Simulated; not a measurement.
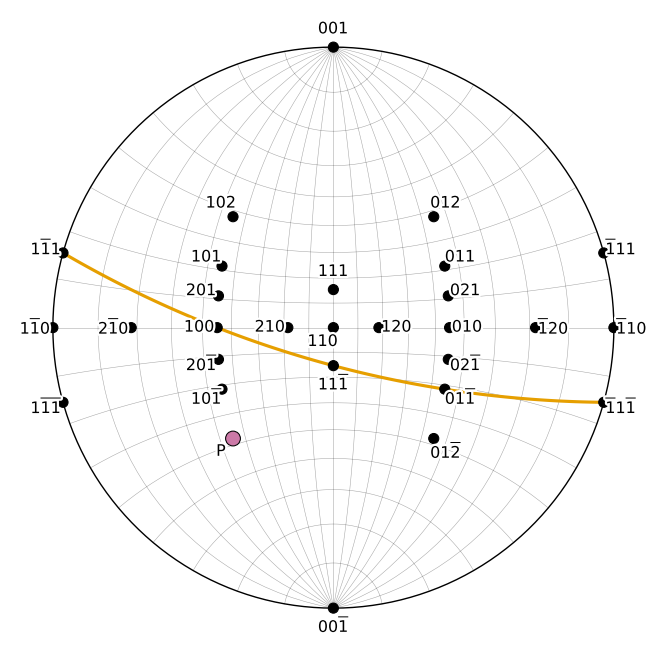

Crystal: HfPd2, the geometry relaxed with DFT r2SCAN, scalar-relativistic, plane waves, PAW. Stereographic projection of plane normals (upper hemisphere) centred on (1 1 0). Symmetry computed with spglib at a tolerance of 0.002 Å; standard conventional cell.

a = 3.404 Å, b = 3.404 Å, c = 8.715 Å, α = 90.00°, β = 90.00°, γ = 90.00°.

Index the pole marked P.

P is (1 0 −2), 56.1° from the centre.

Which zone does the coloured great circle trace?

The zone [0 1 1]: its poles satisfy k + l = 0.

What is the angle between the normals of (2 −1 0) and (1 0 −2), and what are their d_hkl = 1/|g|?

45.2°; d = 1.522 Å and 2.683 Å.

Cost: a run of the r2SCAN cell relaxation behind this (3 atoms in its input) took 10 min of wall time on one thread (processor not recorded). The program was a development build.
